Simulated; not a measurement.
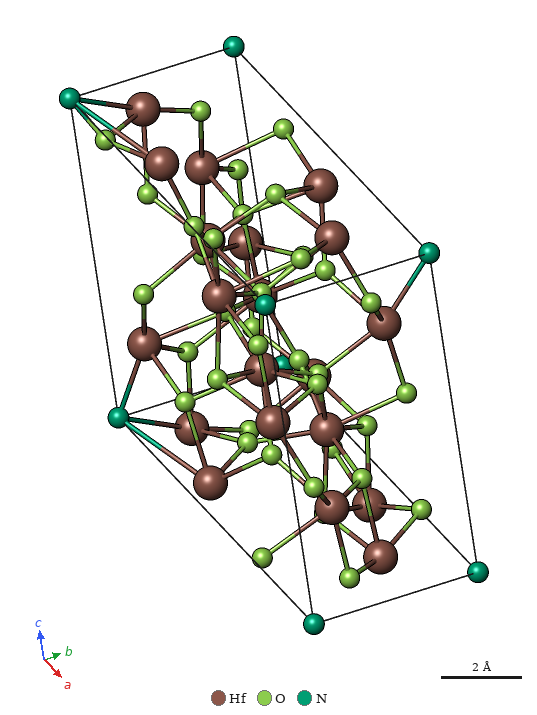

The crystal in a ball-and-stick representation, seen slightly off an axis. The parallelepiped is the simulation cell.

The solid is Hf16NO32. The atoms as placed leave only P1. The cell has 49 atoms, namely 16 Hf, 1 N, 32 O.

The initial geometry was a structure listed in the Materials Project, repeated into a supercell with a point defect put in. The atoms were relaxed in a fixed cell with DFT PBE, scalar-relativistic, plane waves, PAW.

The PBE relaxation behind this (49 atoms in its input) needed 8.8 min (wall time) on 4 threads of AMD EPYC 9B45 (Zen 5), with a peak memory of 4.3 GiB. The host was shared, and the program was a development build.
